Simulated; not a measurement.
Geometry relaxation of MoTe2 (part 2 of 2)

The same run, continued: MoTe2 (slab, 6 atoms in the cell); DFT PBE+D3(BJ), scalar-relativistic, plane waves, PAW, PAW set soft_1, no spin polarisation; cutoff 420 eV, 9×9×1 k-mesh, Gaussian smearing of 0.05 eV. The structure derives from an entry of the Crystallography Open Database. The input holds or restrains some coordinates.

Geometry of the input (Å; fractional positions):
```
3.5039  0.0000  0.0000
-1.7519  3.0345  0.0000
0.0000  0.0000  24.7677
Te 0.3333  0.6667  0.1817
Mo 0.6667  0.3333  0.2550
Te 0.3333  0.6667  0.3284
Te 0.3333  1.0000  0.4884
Mo -0.0000  1.3333  0.5617
Te 0.3333  1.0000  0.6350
```

The program's output, continued
```
relax step   6: F+E_penalty+E_count = -37836.58357149 eV  Δ(F+E_penalty+E_count) = -2.489e-4 eV  max|allowed force component| = 1.213e-2 eV/Å  Δτ_max = 0.0253 Å  (6 SCF iters, dr2 threshold 4.15e-7 eV, accepted)
efield: sawtooth ramp at fractional position 0.8884 (handed on by an earlier solve), width 0.0400; the density the first Hamiltonian is built on has a dipole p = 0.000 e·Å; the dipole correction subtracts the counter field D = 1.05e-5 V/Å, which shifts the + side's vacuum level by -0.00 eV against the − side's; the planar-averaged density in the ramp window peaks in size at 1.3e-6 e/Å³
preconditioner: auto → Resta (q_TF=auto, 2.290 Å⁻¹)  ε∞=4.5  [insulator: Δε(μ)=1.098 eV  Ē_g=7.311 eV  σ=0.050 eV  W_gap=1.00  n_scr=60 (ndim 8)  ℏωp=13.7 eV  f_vac=0.421  D(μ)=0.00/eV (n_scr^D=0)  ε∞_Penn≈4.5  vacuum switching on, ρ_ref=3.9e-3 e/Å³]
SCF 7 converged in 8 iterations: F = -37836.583603 eV  dr2 = 4.58e-9
relax step   7: F+E_penalty+E_count = -37836.58360331 eV  Δ(F+E_penalty+E_count) = -3.182e-5 eV  max|allowed force component| = 1.579e-3 eV/Å  Δτ_max = 0.0082 Å  (8 SCF iters, dr2 threshold 5.21e-8 eV, accepted)
iter 1 solved again at ethr=4.99e-12 eV; its pass at ethr=3.10e-3 eV (dr2=4.59e-9 eV) is discarded
SCF iter   1: F=—  HF=-37836.583609 eV  |F-HF|=—  |Δ(HF+E_count)|=         —  Δρ=8.92e-7  dr2=4.54e-9  ethr=4.99e-12  p=-0.000 e·Å  D=-2.77e-6 V/Å  ΔV_dip=0.00 eV  dr2_dipole=4.27e-10  V_vac-E_F(+/−)=4.26/4.26 eV  ⟨swp⟩=1.0  Hψ=5658  notcnv=0
efield: sawtooth ramp at fractional position 0.8884 (handed on by an earlier solve), width 0.0400; the density the first Hamiltonian is built on has a dipole p = -0.000 e·Å; the dipole correction subtracts the counter field D = -2.77e-6 V/Å, which shifts the + side's vacuum level by +0.00 eV against the − side's; the planar-averaged density in the ramp window peaks in size at 1.3e-6 e/Å³
preconditioner: auto → Resta (q_TF=auto, 2.290 Å⁻¹)  ε∞=4.5  [insulator: Δε(μ)=1.098 eV  Ē_g=7.310 eV  σ=0.050 eV  W_gap=1.00  n_scr=60 (ndim 8)  ℏωp=13.7 eV  f_vac=0.421  D(μ)=0.00/eV (n_scr^D=0)  ε∞_Penn≈4.5  vacuum switching on, ρ_ref=3.9e-3 e/Å³]
SCF iter   2: F=-37836.583603 eV  HF=-37836.583603 eV  |F-HF|=1.49e-9  |Δ(HF+E_count)|=   5.44e-6  Δρ=6.31e-7  dr2=2.73e-9  ethr=4.94e-12  p=0.000 e·Å  D=6.33e-7 V/Å  ΔV_dip=-0.00 eV  dr2_dipole=5.92e-13  V_vac-E_F(+/−)=4.26/4.26 eV  ⟨swp⟩=4.6  Hψ=7152  notcnv=0
SCF 8 converged in 2 iterations: F = -37836.583603 eV  dr2 = 2.73e-9
relax step   8: F+E_penalty+E_count = -37836.58360331 eV  Δ(F+E_penalty+E_count) = -1.324e-9 eV  max|allowed force component| = 1.607e-3 eV/Å  Δτ_max = 0.0000 Å  (2 SCF iters, accepted)
```

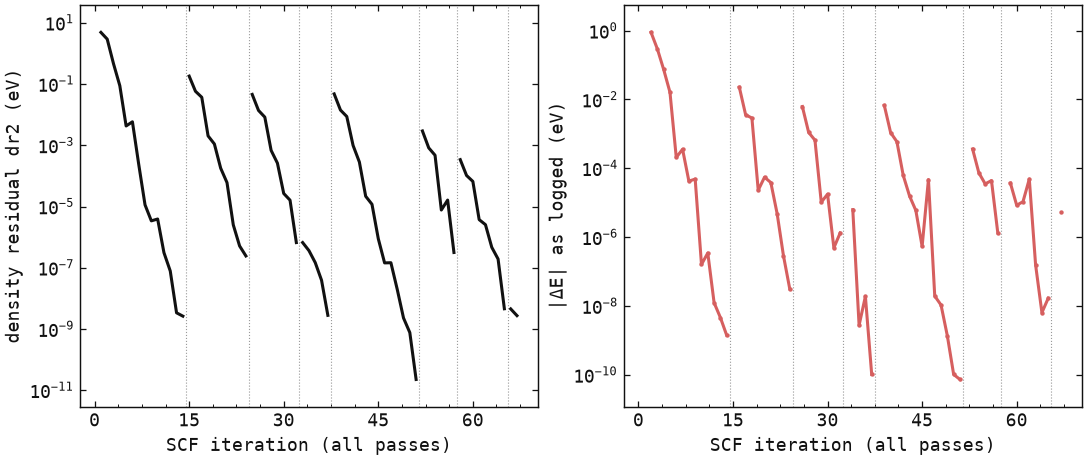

*Convergence of the self-consistent field: density residual dr2 and size of the energy change against the SCF iteration. The dotted lines part the SCF passes of the relaxation: geometry steps, rejected trials and re-solves on a re-selected basis.*

The 8 passes take 2 to 14 iterations each, 67 in all.

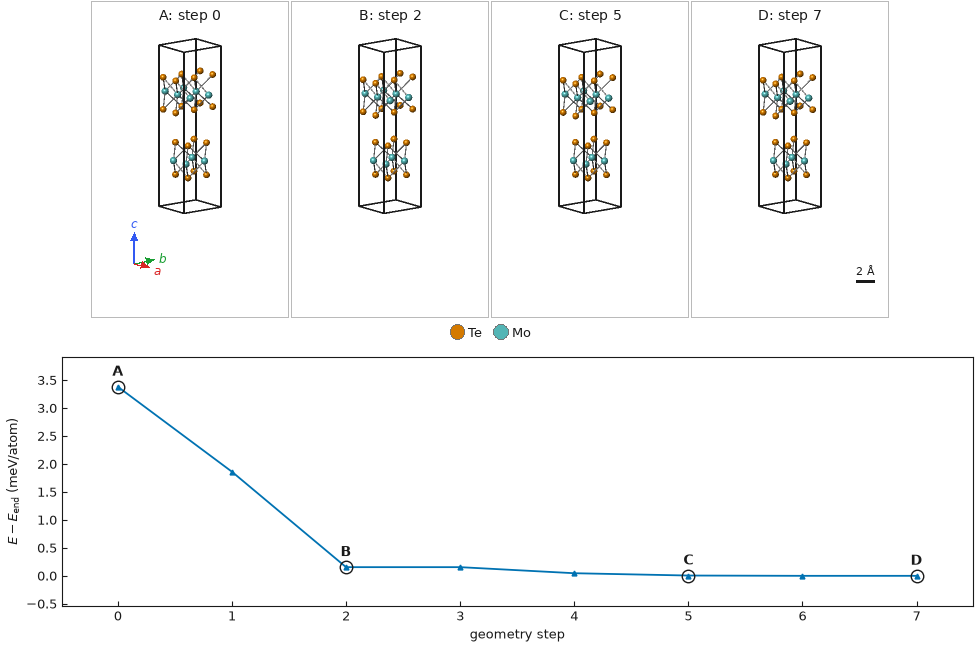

*Frames of the restrained relaxation (ball-and-stick view of the 2 × 2 repeat of the cell, with the vacuum cut short, seen slightly off an axis) above the curves, on which the letters mark them (the first geometry is step 0 here and step 1 in the log).*

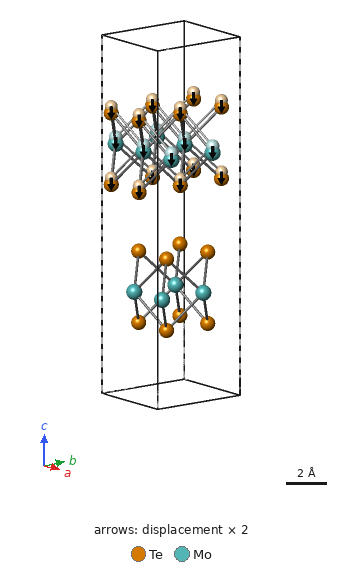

*Start (faint) and end (solid) with the displacements as black arrows, magnified 2 times (ball-and-stick view of the 2 × 2 repeat of the cell, with the vacuum cut short, seen slightly off an axis).*

The largest moves, 0.34 Å, are those of Te4, Mo5 and Te6. Largest moves by element: Mo 0.34 Å, Te 0.34 Å. The cell doesn't change. Over 7 geometry steps the energy falls by 3.4 meV per atom. The largest force component left free by the constraints goes from 0.08 to 0.0016 eV/Å. (Atoms are counted from 1 in the order of the input.)

```
SCF converged after 2 iterations
Free energy (F): -37836.583603 eV
Harris-Foulkes:  -37836.583603 eV  (|F-HF|=1.49e-9)
Internal energy: -37836.583603 eV  (E = F + TS)
E sigma→0 (E₀):  -37836.583603 eV
Fermi energy:    5.496509 eV
Dipole field:    D = -0.000000 V/Å  (p = -0.000000 e·Å, saw-weighted, corrected)
Work function:   Φ+ = 4.2613 eV   Φ− = 4.2613 eV
Levels:          The Fermi level and band energies are counted from a zero that moves with the ramp; work functions are not
--- Per-component energies (eV) ---
  E_band       = -1822.868023
  E_kinetic    = 1536.320813
  E_local      = -68374.990827  (includes V_loc(G=0)·N_el)
  E_nonlocal   = 565.221010
  E_hartree    = 33603.500929
  E_xc         = -842.306348
  E_vxc        = -847.317452  (∫ρ·V_xc dr)
  E_paw        = -25112.481224  (= ΣΔE_a)
  E_vpaw       = -1909.097269  (= ΣTr[D̂ρ^β])
  E_aug_tail   = 0.000465  (compensation charges beyond the density's cutoff)
  E_efield     = 0.000000  (sawtooth field / dipole correction)
  E_vefield    = -0.000004  (∫n·V_field dr)
  E_ewald      = 20790.911869
  E_disp       = -2.760291  (pairwise vdW)
  E_smearing   = -0.000000  (= −TS)
  E_closure    = -0.000000  (closes the sum)
  Σ components = -37836.583603   (vs F -37836.583603, Δ=0.00e0)
--- Forces (eV/Å), atoms counted from 1 ---
  atom   1  Te     0.00214087     0.00350259     0.00136872
  atom   2  Mo     0.00171950    -0.03088341     0.00013093
  atom   3  Te     0.02212371    -0.06238593    -0.00160675
  atom   4  Te    -0.02212274     0.06238745    -0.00006188
  atom   5  Mo    -0.00172029     0.03088178     0.00105930
  atom   6  Te    -0.00214061    -0.00350258    -0.00088343
  max |Σ_I F_I| component: 6.89e-6 eV/Å
--- Band table (eV; the first three rows and the last of 41) ---
  k-point 0: bands = ["-55.7275", "-55.7274", "-31.6151", "-31.6149", "-31.6141", "-31.6140", "-31.6038", "-31.6037", "-31.6036", "-31.6035", "-31.5472", "-31.5468", "-31.5459", "-31.5457", "-31.5328", "-31.5326", "-31.5324", "-31.5323", "-31.5263", "-31.5243", "-31.5114", "-31.5111", "-29.8987", "-29.8986", "-29.7315", "-29.7314", "-29.7310", "-29.7309", "-7.8573", "-7.7421", "-6.9544", "-6.7847", "-0.4395", "0.0850", "2.5246", "3.3236", "3.3238", "3.3288", "3.3290", "3.5514", "4.0996", "4.0997", "4.1069", "4.1069", "4.2110", "4.8010", "8.0744", "8.0776", "8.1440", "8.1458", "8.3597", "8.3621", "8.4246", "8.4278", "9.1043", "9.3224"]
  k-point 1: bands = ["-55.7264", "-55.7263", "-31.6131", "-31.6129", "-31.6122", "-31.6120", "-31.6054", "-31.6053", "-31.6012", "-31.6011", "-31.5482", "-31.5479", "-31.5469", "-31.5466", "-31.5357", "-31.5355", "-31.5330", "-31.5328", "-31.5251", "-31.5231", "-31.5101", "-31.5098", "-29.8903", "-29.8902", "-29.7485", "-29.7484", "-29.7342", "-29.7341", "-7.6822", "-7.5673", "-6.8279", "-6.6636", "-0.2497", "0.2727", "2.3906", "2.9376", "2.9523", "3.1308", "3.4680", "3.4726", "3.8777", "3.8830", "3.9908", "4.2360", "4.2739", "4.8033", "7.3955", "7.4918", "7.4989", "7.6449", "8.0002", "8.0506", "8.2252", "8.2716", "9.3456", "9.5574"]
  k-point 2: bands = ["-55.7235", "-55.7234", "-31.6116", "-31.6114", "-31.6095", "-31.6093", "-31.6050", "-31.6048", "-31.5947", "-31.5945", "-31.5514", "-31.5512", "-31.5492", "-31.5490", "-31.5418", "-31.5416", "-31.5339", "-31.5337", "-31.5221", "-31.5202", "-31.5066", "-31.5063", "-29.8693", "-29.8692", "-29.7915", "-29.7914", "-29.7423", "-29.7422", "-7.1854", "-7.0733", "-6.4706", "-6.3227", "0.2348", "0.7307", "1.9418", "1.9729", "2.0379", "2.3305", "3.3937", "3.4027", "3.5244", "3.8513", "3.8627", "4.0290", "4.1172", "4.4413", "6.3808", "6.6651", "7.0200", "7.2886", "7.3402", "7.3997", "8.4258", "8.4991", "9.8963", "10.1084"]
  k-point 40: bands = ["-55.7186", "-55.7185", "-31.6213", "-31.6211", "-31.6036", "-31.6035", "-31.5930", "-31.5928", "-31.5859", "-31.5858", "-31.5584", "-31.5578", "-31.5555", "-31.5550", "-31.5445", "-31.5442", "-31.5360", "-31.5357", "-31.5179", "-31.5160", "-31.5008", "-31.5004", "-29.8561", "-29.8560", "-29.8339", "-29.8338", "-29.7642", "-29.7641", "-6.0542", "-5.9417", "-5.6750", "-5.5568", "-0.0045", "0.0847", "0.6654", "0.7764", "1.3010", "1.7246", "2.3344", "2.4895", "3.2474", "3.3686", "3.3915", "3.6568", "4.5494", "4.6336", "6.2007", "6.4875", "6.6524", "6.7128", "7.4026", "7.7591", "8.3278", "8.5884", "9.7107", "10.3274"]
--- Relaxed structure (8 steps of the walk, 8 accepted, 0 SCFs on fresh bases) ---
  F+E_penalty+E_count = -37836.58360331 eV   max|allowed force component| = 1.607e-3 eV/Å
  atoms:
    - { symbol: Te, position: [0.3333333333, 0.6666666666999999, 0.1816881011] }
    - { symbol: Mo, position: [0.6666666666999999, 0.33333333329999987, 0.2550123524723912] }
    - { symbol: Te, position: [0.3333333333, 0.6666666666999999, 0.3283368177116926] }
    - { symbol: Te, position: [0.3333333332999999, 0.9999999999999998, 0.4746335818655284] }
    - { symbol: Mo, position: [0.0, 1.3333333332999995, 0.5479526520410365] }
    - { symbol: Te, position: [0.3333333332999999, 0.9999999999999998, 0.6212759808574799] }
```

Trajectory as extended XYZ (Å, eV, eV/Å), 8 frames, from step=1 to step=8
```
6
Lattice="3.5039 0.0000 0.0000 -1.7519 3.0345 0.0000 0.0000 0.0000 24.7677" Properties=species:S:1:pos:R:3:forces:R:3 step=1 energy=-37836.56331
Te    0.0000    2.0230    4.5000    0.0008   0.0014  -0.0024
Mo    1.7519    1.0115    6.3159    0.0010  -0.0131   0.0232
Te    0.0000    2.0230    8.1328    0.0068  -0.0237   0.0800
Te   -0.5840    3.0345   12.0956   -0.0068   0.0237  -0.0796
Mo   -2.3359    4.0459   13.9124   -0.0010   0.0131  -0.0241
Te   -0.5840    3.0345   15.7283   -0.0008  -0.0014   0.0030
6
Lattice="3.5039 0.0000 0.0000 -1.7519 3.0345 0.0000 0.0000 0.0000 24.7677" Properties=species:S:1:pos:R:3:forces:R:3 step=2 energy=-37836.57243
Te    0.0000    2.0230    4.5000    0.0017   0.0026   0.3258
Mo    1.7519    1.0115    6.3411    0.0013  -0.0238  -0.0398
Te    0.0000    2.0230    8.1779    0.0154  -0.0465  -0.2431
Te   -0.5840    3.0345   11.9008   -0.0154   0.0466   0.1323
Mo   -2.3359    4.0459   13.7299   -0.0014   0.0237  -0.0418
Te   -0.5840    3.0345   15.5554   -0.0016  -0.0026  -0.1333
6
Lattice="3.5039 0.0000 0.0000 -1.7519 3.0345 0.0000 0.0000 0.0000 24.7677" Properties=species:S:1:pos:R:3:forces:R:3 step=3 energy=-37836.58267
Te    0.0000    2.0230    4.5000    0.0018   0.0030   0.0294
Mo    1.7519    1.0115    6.3182    0.0015  -0.0265   0.0008
Te    0.0000    2.0230    8.1361    0.0179  -0.0525  -0.0029
Te   -0.5840    3.0345   11.8209   -0.0179   0.0525  -0.0097
Mo   -2.3359    4.0459   13.6380   -0.0016   0.0265  -0.0119
Te   -0.5840    3.0345   15.4544   -0.0018  -0.0030  -0.0058
6
Lattice="3.5039 0.0000 0.0000 -1.7519 3.0345 0.0000 0.0000 0.0000 24.7677" Properties=species:S:1:pos:R:3:forces:R:3 step=4 energy=-37836.58267
Te    0.0000    2.0230    4.5000    0.0018   0.0030   0.0293
Mo    1.7519    1.0115    6.3182    0.0016  -0.0265   0.0008
Te    0.0000    2.0230    8.1361    0.0179  -0.0525  -0.0028
Te   -0.5840    3.0345   11.8209   -0.0179   0.0525  -0.0097
Mo   -2.3359    4.0459   13.6380   -0.0016   0.0265  -0.0119
Te   -0.5840    3.0345   15.4544   -0.0018  -0.0030  -0.0057
6
Lattice="3.5039 0.0000 0.0000 -1.7519 3.0345 0.0000 0.0000 0.0000 24.7677" Properties=species:S:1:pos:R:3:forces:R:3 step=5 energy=-37836.58332
Te    0.0000    2.0230    4.5000    0.0024   0.0038   0.0074
Mo    1.7519    1.0115    6.3165    0.0018  -0.0335  -0.0040
Te    0.0000    2.0230    8.1328    0.0247  -0.0684  -0.0204
Te   -0.5840    3.0345   11.7232   -0.0247   0.0684   0.0194
Mo   -2.3359    4.0459   13.5395   -0.0018   0.0335  -0.0015
Te   -0.5840    3.0345   15.3555   -0.0024  -0.0038  -0.0010
6
Lattice="3.5039 0.0000 0.0000 -1.7519 3.0345 0.0000 0.0000 0.0000 24.7677" Properties=species:S:1:pos:R:3:forces:R:3 step=6 energy=-37836.58357
Te    0.0000    2.0230    4.5000    0.0022   0.0036  -0.0188
Mo    1.7519    1.0115    6.3146    0.0018  -0.0312   0.0044
Te    0.0000    2.0230    8.1295    0.0225  -0.0632   0.0121
Te   -0.5840    3.0345   11.7485   -0.0225   0.0632  -0.0097
Mo   -2.3359    4.0459   13.5635   -0.0017   0.0312   0.0094
Te   -0.5840    3.0345   15.3794   -0.0022  -0.0036   0.0025
6
Lattice="3.5039 0.0000 0.0000 -1.7519 3.0345 0.0000 0.0000 0.0000 24.7677" Properties=species:S:1:pos:R:3:forces:R:3 step=7 energy=-37836.58360
Te    0.0000    2.0230    4.5000    0.0021   0.0035   0.0013
Mo    1.7519    1.0115    6.3161    0.0017  -0.0309   0.0001
Te    0.0000    2.0230    8.1322    0.0221  -0.0624  -0.0016
Te   -0.5840    3.0345   11.7556   -0.0221   0.0624   0.0000
Mo   -2.3359    4.0459   13.5715   -0.0017   0.0309   0.0011
Te   -0.5840    3.0345   15.3876   -0.0021  -0.0035  -0.0009
6
Lattice="3.5039 0.0000 0.0000 -1.7519 3.0345 0.0000 0.0000 0.0000 24.7677" Properties=species:S:1:pos:R:3:forces:R:3 step=8 energy=-37836.58360
Te    0.0000    2.0230    4.5000    0.0021   0.0035   0.0014
Mo    1.7519    1.0115    6.3161    0.0017  -0.0309   0.0001
Te    0.0000    2.0230    8.1322    0.0221  -0.0624  -0.0016
Te   -0.5840    3.0345   11.7556   -0.0221   0.0624  -0.0001
Mo   -2.3359    4.0459   13.5715   -0.0017   0.0309   0.0011
Te   -0.5840    3.0345   15.3876   -0.0021  -0.0035  -0.0009
```

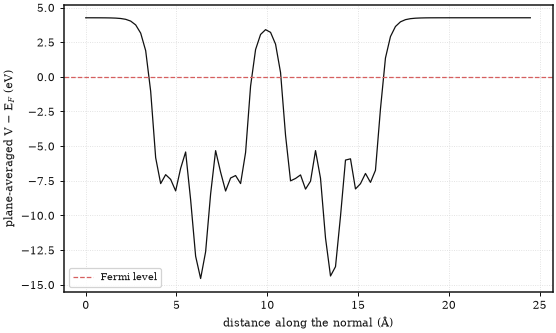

*Plane average of the electrostatic potential energy of an electron across the cell, from the Fermi level.*

The vacuum level lies 4.26 eV above the Fermi level.

Run time: the PBE+D3(BJ) relaxation behind this (6 atoms in its input) took 5.3 min on one thread of Intel Xeon Platinum 8488C (Sapphire Rapids), with a peak memory of 0.78 GiB. The command was `dft run input.yaml --threads 1 --pin off --max-ram 3072MiB --backend cpu --events-out ev --progress --plain --runs-dir out`. The host was shared, so the time is rough. The program was a development build.
